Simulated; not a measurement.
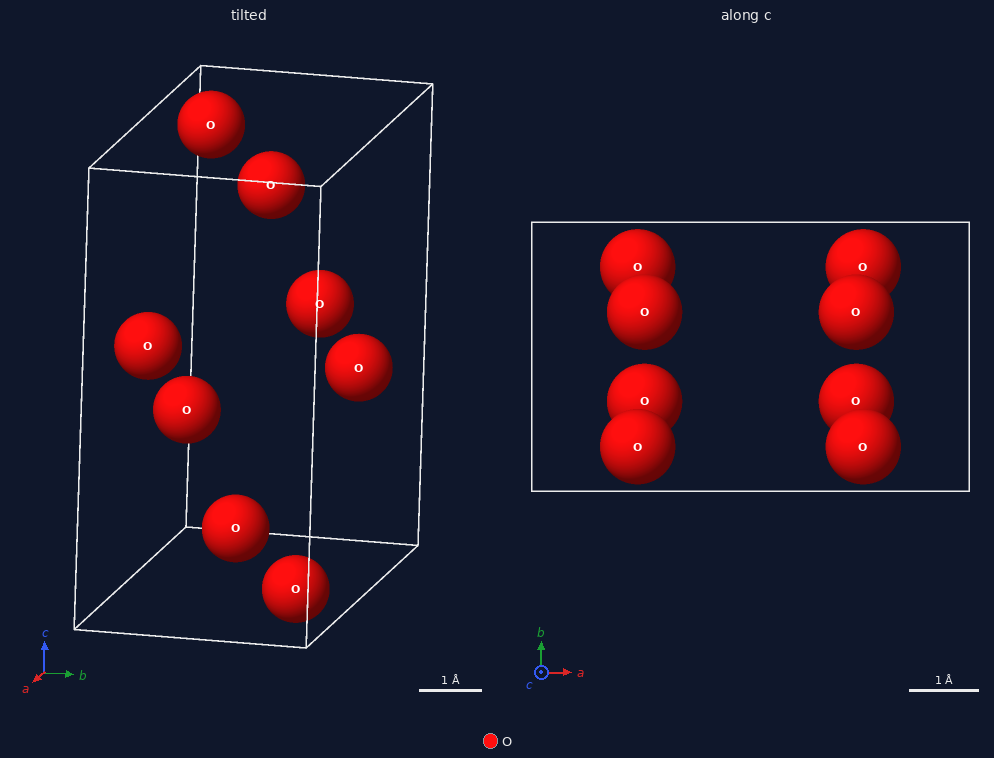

Crystal structure, spheres-only style, seen slightly off an axis and along the c axis. The parallelepiped is the conventional unit cell.

**How many atoms count towards one cell?**

8 (oxygen), counting shared atoms by their share.

**Identify the Bravais lattice.**

Base-centred monoclinic.

**Name the space group.**

C2/c (No. 15), with O on 8f.

Provenance: a measured structure from the Crystallography Open Database, with elements exchanged, so it need not be a known form of the compound. Earlier steps of the study, as a rule a relaxation of our own, may have changed the cell and positions, so they can lie some per cent off the listed ones. The program was used for an electronic-structure calculation on it.

Time and hardware: the run behind this (4 atoms in its input, 2 SCF iterations) needed 20 s (wall time) on one thread of Arm Neoverse V2, with a peak memory of 0.44 GiB. The host was shared, so the time is rough. The program was a development build.
